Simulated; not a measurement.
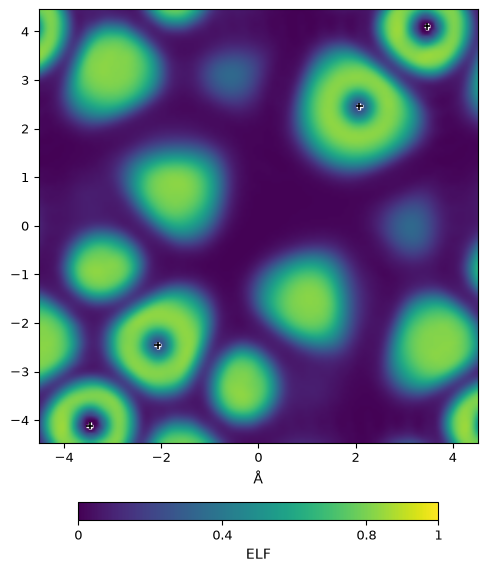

The ELF on a plane through atoms (crosses mark nuclei in the plane).

Computed with DFT PBE, scalar-relativistic, plane waves, PAW.

Candidates:
A. InAs, a = 10.72 Å, b = 10.72 Å, c = 10.72 Å, α = 109.47°, β = 109.47°, γ = 109.47°. Space group F-43m; a cell that goes back to a database of computed crystals (as listed there, or changed since), not necessarily the ambient phase.
B. NaIn8P8 (cell charge +1, with a compensating background) (cell with a defect), a = 8.43 Å, b = 8.43 Å, c = 8.43 Å, α = 60.00°, β = 60.00°, γ = 60.00°. 
C. ZrO2, a = 8.34 Å, b = 8.34 Å, c = 8.34 Å, α = 99.66°, β = 114.59°, γ = 114.59°. Space group I4₁/amd; a cell that goes back to a database of computed crystals (as listed there, or changed since), not necessarily the ambient phase.

Q: Which candidate gave the map?

A: Candidate C: ZrO2 on the (100) plane of the calculation cell, which holds Zr and O. Zr–O (2.16 Å): the ELF peaks at about 0.80 in the valence shell of O, 0.6 Å from its nucleus, and drops to about 0.20 between the two atoms (no shared electron pair shows on this line).

Wall times: PBE single point (2 runs, 30 to 32 atoms), 11 to 14 s each; PBE relaxation (17 atoms), 26 s. They ran on 4 threads of AMD EPYC 9R45 (Zen 5) or Arm Neoverse N1. This isn't a like-for-like benchmark. The hosts were shared, and the program was a development build.
